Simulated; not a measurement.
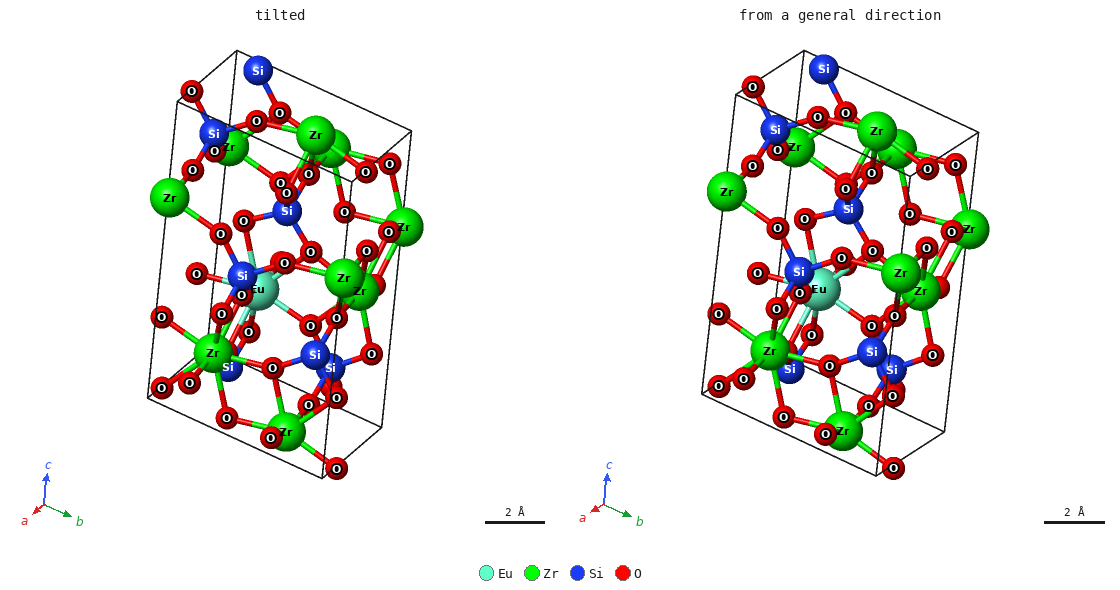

View slightly off an axis and from a general direction, drawn as a ball-and-stick model. Thin lines show the supercell, with boundary atoms drawn in all their periodic places. The host is ZrSiO$_{4}$, in a cell of 36 sites, and the cell carries a charge of -1.

> What imperfection does the supercell contain?

Europium on a zirconium site (a substitutional impurity). It is bonded to eight O at about 2.2 to 2.4 Å. Some metal-metal contacts may not be counted.

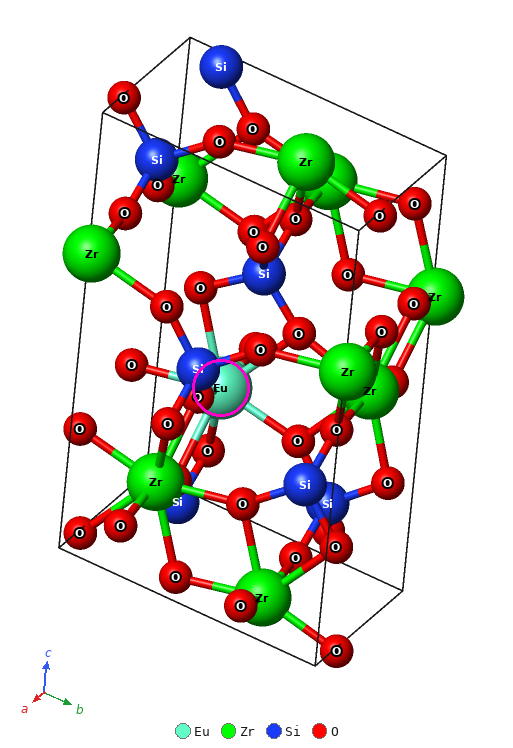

The same cell with a ring at the defect's site.

The atoms were relaxed in the host's cell with DFT PBE+U, scalar-relativistic, plane waves, PAW.

Timing: a run of the PBE+U relaxation behind this (36 atoms in its input) took 86 s of wall time on 8 threads of Arm Neoverse V1, with a peak memory of 3 GiB. The machine was shared, so the time is rough. The program was a development build.
